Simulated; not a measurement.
Consider TiO₂.

```xyz
36
Lattice="6.0319 0.0000 0.0000 -3.0160 5.2238 0.0000 0.0000 0.0000 13.9436" Properties=species:S:1:pos:R:3 pbc="T T T"
Ti    0.0000    0.0000    3.3352
Ti    3.0160    1.7412    7.9831
Ti    0.0000    3.4825   12.6309
Ti    4.4298    2.5576    1.6870
Ti    1.4139    4.2988    6.3350
Ti    1.4138    0.8163   10.9828
Ti    1.6021    2.5576    1.6870
Ti   -1.4138    4.2988    6.3350
Ti    4.6180    0.8163   10.9828
Ti    3.0160    0.1087    1.6870
Ti    0.0000    1.8499    6.3350
Ti    3.0159    3.5912   10.9828
O     0.0000    1.7432    2.7989
O     3.0160    3.4845    7.4468
O     3.0160    0.0019   12.0947
O    -1.5063    4.3522    2.7989
O     4.5256    0.8697    7.4468
O     1.5097    2.6109   12.0947
O     1.5063    4.3522    2.7989
O     1.5063    0.8697    7.4468
O     4.5223    2.6109   12.0947
O     0.0000    3.4825    0.6590
O     0.0000    0.0000    5.3068
O     3.0160    1.7412    9.9546
O     3.0160    1.7412    2.7699
O     0.0000    3.4825    7.4177
O     0.0000    0.0000   12.0655
O     1.6518    0.9537    0.8006
O    -1.3641    2.6949    5.4486
O     1.6517    4.4362   10.0964
O     4.3801    0.9537    0.8006
O     1.3642    2.6949    5.4486
O    -1.6518    4.4362   10.0964
O     3.0160    3.3165    0.8006
O     0.0000    5.0577    5.4486
O     0.0000    1.5752   10.0964
```

Space group R3m; a cell that goes back to a database of computed crystals (as listed there, or changed since), not necessarily the ambient phase; computed without spin polarisation; Hubbard U of 4 eV on Ti d only.

Computed with DFT r2SCAN+U, scalar-relativistic, plane waves, PAW.

> What can the converged valence pseudo-density and electron localisation function tell about the bonding?

Ti–Ti (2.83 Å): the density is about 0.32 e/Å³ at the midpoint; the ELF is about 0.15 at the midpoint; no shared electron pair shows on this line.

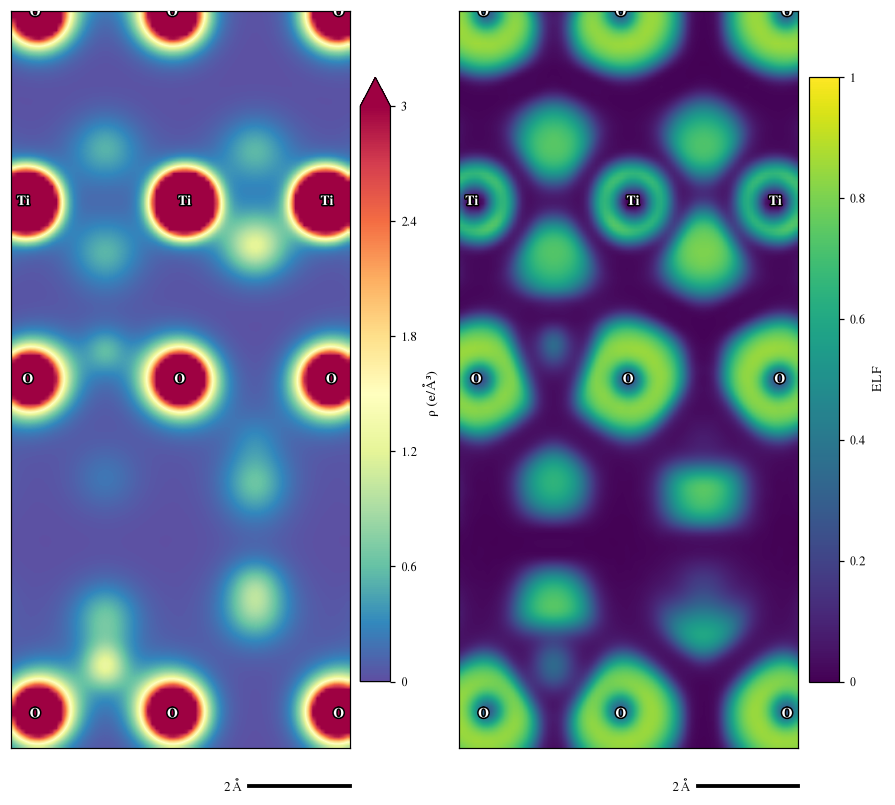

Computed valence pseudo-density and electron localisation function on the (100) plane of the conventional cell, in this order. Atoms just off the plane (Ti, 0.8 Å away and O, 0.7 Å away) can leave unmarked features too.

The r2SCAN+U single point behind this (12 atoms in its input) took 39 s of wall time on 2 threads of Intel Xeon Platinum 8259CL (Skylake/Cascade Lake), with a peak memory of 1.1 GiB. Launch command: `dft run input.yaml --threads 2 --pin off --max-ram 5120MiB --backend cpu --events-out ev --progress --plain --runs-dir out`. The host was shared with other jobs. The program was a development build.
